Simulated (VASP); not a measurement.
# ZnInGaO4: dielectric calculation

ZnInGaO4 (R3m, 7 atoms in the cell), computed with Kohn-Sham DFT of a periodic cell, PBE, VASP PAW PBE potentials, recommended (VASP 6.6.1).

The structure derives from a Materials Project entry. The run did not end well. It belongs to a series of runs on one base structure; here: grid = ENCUT=500 k=9x9x9 EDIFF=1e-08 PREC=Accurate LREAL=False SIGMA=0.01.

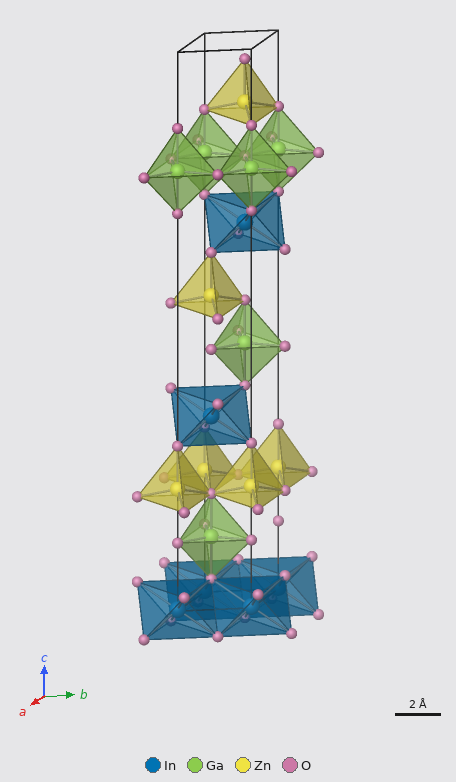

**Figure 1.** The structure as given in the input (polyhedral view of the cell 3 times as large as that of the calculation, set on its symmetry axes, seen slightly off an axis; polyhedra are completed across the faces of the cell). An atom can appear more than once, as a periodic image.

Outcome:

```tsv
quantity	value
outcome	stopped at the time limit
space group (tolerance 0.01 Å)	R3m (160)
hardware	1 thread of AMD EPYC (Zen 4), 64 GiB of memory available, shared host
wall time	18 min
```

Diagnosis:

Settings noted for this run: grid = ENCUT=500 k=9x9x9 EDIFF=1e-08 PREC=Accurate LREAL=False SIGMA=0.01. The run was cut off by its time limit, so the output is incomplete.

INCAR:
```
  PREC = Accurate
  ENCUT = 500
  EDIFF = 1E-8
  ISMEAR = 0
  SIGMA = 0.01
  LREAL = False
  LASPH = True
  NELM = 100
  ALGO = Normal
  ISIF = 2
  LWAVE = False
  LCHARG = False
  GGA = PE
  LEPSILON = True
```

KPOINTS:
```
regular mesh
0
Gamma
  9 9 9
```

POSCAR:
```
ZnInGaO4
1.0
    1.6803268679      0.9701371695      8.7134054620
   -1.6803268679      0.9701371695      8.7134054620
    0.0000000000     -1.9402743390      8.7134054620
In Ga Zn O
1 1 1 4
Direct
    0.0027680000      0.0027680000      0.0027680000
    0.7870340000      0.7870340000      0.7870340000
    0.2183820000      0.2183820000      0.2183820000
    0.8635990000      0.8635990000      0.8635990000
    0.1217170000      0.1217170000      0.1217170000
    0.7113580000      0.7113580000      0.7113580000
    0.2951430000      0.2951430000      0.2951430000
```

Command:
```bash
cat potpaw_PBE.64/In_d/POTCAR potpaw_PBE.64/Ga_d/POTCAR potpaw_PBE.64/Zn/POTCAR potpaw_PBE.64/O/POTCAR > POTCAR
mpirun -np 1 vasp_std > vasp.out
```

OSZICAR:
```
N       E                     dE             d eps       ncg     rms          rms(c)
DAV:   1     0.739236573362E+03    0.73924E+03   -0.29140E+04  6453   0.255E+03
DAV:   2     0.833634875578E+02   -0.65587E+03   -0.63006E+03  6852   0.629E+02
DAV:   3    -0.358394694015E+02   -0.11920E+03   -0.11574E+03  6978   0.233E+02
DAV:   4    -0.440796295378E+02   -0.82402E+01   -0.81590E+01  8524   0.641E+01
DAV:   5    -0.443054861756E+02   -0.22586E+00   -0.22542E+00  7847   0.103E+01    0.168E+01
DAV:   6    -0.376218274057E+02    0.66837E+01   -0.25689E+01 10912   0.725E+01    0.103E+01
DAV:   7    -0.378757836648E+02   -0.25396E+00   -0.40013E+00  6780   0.145E+01    0.475E+00
DAV:   8    -0.378254051768E+02    0.50378E-01   -0.39678E-01  9968   0.516E+00    0.246E+00
DAV:   9    -0.378116539141E+02    0.13751E-01   -0.87621E-02 10392   0.392E+00    0.532E-01
DAV:  10    -0.378113706975E+02    0.28322E-03   -0.17533E-02  8206   0.128E+00    0.174E-01
DAV:  11    -0.378116107740E+02   -0.24008E-03   -0.51537E-03  8629   0.568E-01    0.955E-02
   1 F= -.37811611E+02 E0= -.37811611E+02  d E =-.103634E-53
 Linear response reoptimize wavefunctions
```

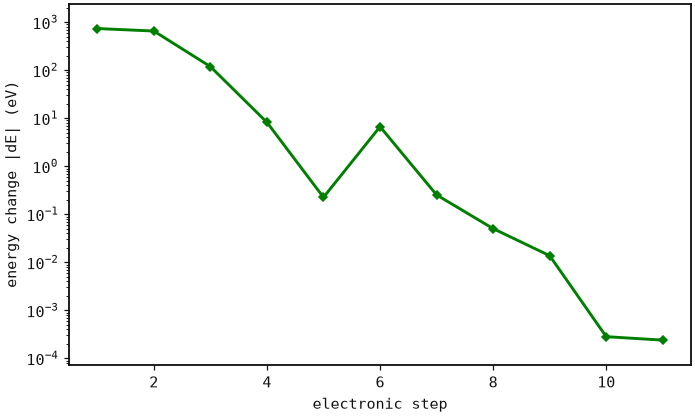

**Figure 2.** Convergence of the self-consistent field: energy change |dE| against the electronic step. It takes 11 electronic steps. The density is held fixed in the first few steps, and dE rises again when its update begins.

Parts of OUTCAR:
```
PREC = Accurate
   ENCUT = 500
   EDIFF = 1E-8
   ISMEAR = 0
   LREAL = False
   LASPH = True
   NELM = 100
   ISIF = 2
   GGA = PE
   LEPSILON = True

 Found     85 irreducible k-points:

 Following reciprocal coordinates:
            Coordinates               Weight
  0.000000  0.000000  0.000000      1.000000
  0.111111  0.000000  0.000000      6.000000
  0.222222  0.000000  0.000000      6.000000
  0.333333  0.000000 -0.000000      6.000000
  0.444444  0.000000  0.000000      6.000000
  0.111111  0.111111  0.000000      6.000000
   k-points           NKPTS =     85   k-points in BZ     NKDIM =     85   number of bands    NBANDS=     37
   number of dos      NEDOS =    301   number of ions     NIONS =      7
   total plane-waves  NPLWV = 343000
   dimension x,y,z NGX =    70 NGY =   70 NGZ =   70
   dimension x,y,z NGXF=   140 NGYF=  140 NGZF=  140
   ions per type =               1   1   1   4
   NGX,Y,Z   is equivalent  to a cutoff of  13.04, 13.04, 13.04 a.u.
   NGXF,Y,Z  is equivalent  to a cutoff of  26.07, 26.07, 26.07 a.u.
 SYSTEM =  unknown system
   PREC   = accura    normal or accurate (medium, high low for compatibility)
   ISTART =      0    job   : 0-new  1-cont  2-samecut
   ICHARG =      2    charge: 1-file 2-atom 10-const
   ISPIN  =      1    spin polarized calculation?
   LNONCOLLINEAR =      F non collinear calculations
   LSORBIT =      F    spin-orbit coupling
   LASPH  =      T    aspherical Exc in radial PAW
   ENCUT  =  500.0 eV  36.75 Ry    6.06 a.u.  16.28 16.28 16.28*2*pi/ulx,y,z
   NELM   =    100;   NELMIN=  2; NELMDL= -5     # of ELM steps
   EDIFF  = 0.1E-07   stopping-criterion for ELM
   LREAL  =      F    real-space projection
   EDIFFG = 0.1E-06   stopping-criterion for IOM
   NSW    =      0    number of steps for IOM
   IBRION =     -1    ionic relax: 0-MD 1-quasi-New 2-CG
   NFREE  =      0    steps in history (QN), initial steepest desc. (CG)
   ISIF   =      2    stress and relaxation
   ISYM   =      2    0-nonsym 1-usesym 2-fastsym
   POTIM  = 0.5000    time-step for ionic-motion
   TEBEG  =    0.0;   TEEND  =   0.0 temperature during run
   PSTRESS=    0.0 pullay stress
   NELECT =      62.0000    total number of electrons
   NUPDOWN=      -1.0000    fix difference up-down
   EMIN   =  10.00;   EMAX   =-10.00  energy-range for DOS
   EFERMI =   0.00;   METHOD = LEGACY
   ISMEAR =     0;   SIGMA  =   0.01  broadening in eV -4-tet -1-fermi 0-gaus
   EFERMI_NEDOS =   21; number of points for ismear=-14 and -15
   IALGO  =     38    algorithm
   IMIX   =      4    mixing-type and parameters
     AMIX     =   0.40;   BMIX     =  1.00
     AMIX_MAG =   1.60;   BMIX_MAG =  1.00
  volume/ion in A,a.u.               =      12.17        82.16
  Fermi-wavevector in a.u.,A,eV,Ry     =   1.472369  2.782374 29.495673  2.167871
  Thomas-Fermi vector in A             =   2.587392
   LORBIT       =      0    0 simple, 1 ext, 2 COOP (PROOUT), +10 PAW based schemes
   GGA     = PE    functional components
   LHFCALC =     F    Hartree Fock is set to
   AEXX    =    0.0000 exact exchange contribution
   IVDW    =     0    specifies the selected vdW correction
   LEPSILON=     T    determine dielectric tensor
   LRPA    =     F    only Hartree local field effects (RPA)
 non-spin polarized calculation
 Gauss-broadening in eV      SIGMA  =   0.01
  energy-cutoff  :      500.00
  volume of cell :       85.22
 maximum number of plane-waves:      2183
 NGX is ok and might be reduce to    70
   NGX = 33   NGY = 33   NGZ = 33

 number of electron      62.0000002 magnetization

 Free energy of the ion-electron system (eV)
  ---------------------------------------------------
  ext. energy  EPLUGINS =         0.00000000
  ---------------------------------------------------
  free energy    TOTEN  =       -37.81161077 eV

  energy without entropy =      -37.81161077  energy(sigma->0) =      -37.81161077

------------------------ aborting loop because hard stop was set ---------------------------------------

  FORCE on cell =-STRESS in cart. coord.  units (eV):
  Direction    XX          YY          ZZ          XY          YZ          ZX
  --------------------------------------------------------------------------------------
  -------------------------------------------------------------------------------------
  Total        0.2265153      0.2265153      0.1686918      0.0000000     -0.0000000     -0.0000000
  in kB        4.2583574      4.2583574      3.1713076      0.0000000     -0.0000000     -0.0000000
  external PRESSURE =       3.8960074 kB  Pullay stress =       0.0000000 kB

 VOLUME and BASIS-vectors are now :
 -----------------------------------------------------------------------------
  energy-cutoff  :      500.00
  volume of cell :       85.22
      direct lattice vectors                 reciprocal lattice vectors
     1.680326868  0.970137169  8.713405462     0.297561153  0.171797012  0.038255230
    -1.680326868  0.970137169  8.713405462    -0.297561153  0.171797012  0.038255230
     0.000000000 -1.940274339  8.713405462     0.000000000 -0.343594023  0.038255230

 POSITION                                       TOTAL-FORCE (eV/Angst)
 -----------------------------------------------------------------------------------
      0.00000      0.00000      0.07236         0.000000      0.000000      0.029743
      0.00000      0.00000     20.57324         0.000000      0.000000     -0.001555
      0.00000      0.00000      5.70855         0.000000      0.000000      0.074798
      0.00000      0.00000     22.57466         0.000000      0.000000      0.012170
      0.00000      0.00000      3.18171         0.000000     -0.000000     -0.077806
      0.00000      0.00000     18.59505         0.000000     -0.000000     -0.058079
      0.00000      0.00000      7.71510         0.000000      0.000000      0.020729
 -----------------------------------------------------------------------------------
    total drift:                               -0.000000      0.000000      0.007123

  FREE ENERGIE OF THE ION-ELECTRON SYSTEM (eV)
  ---------------------------------------------------
  free  energy   TOTEN  =       -37.8116107740 eV

  energy  without entropy=      -37.8116107740  energy(sigma->0) =      -37.81161077
```
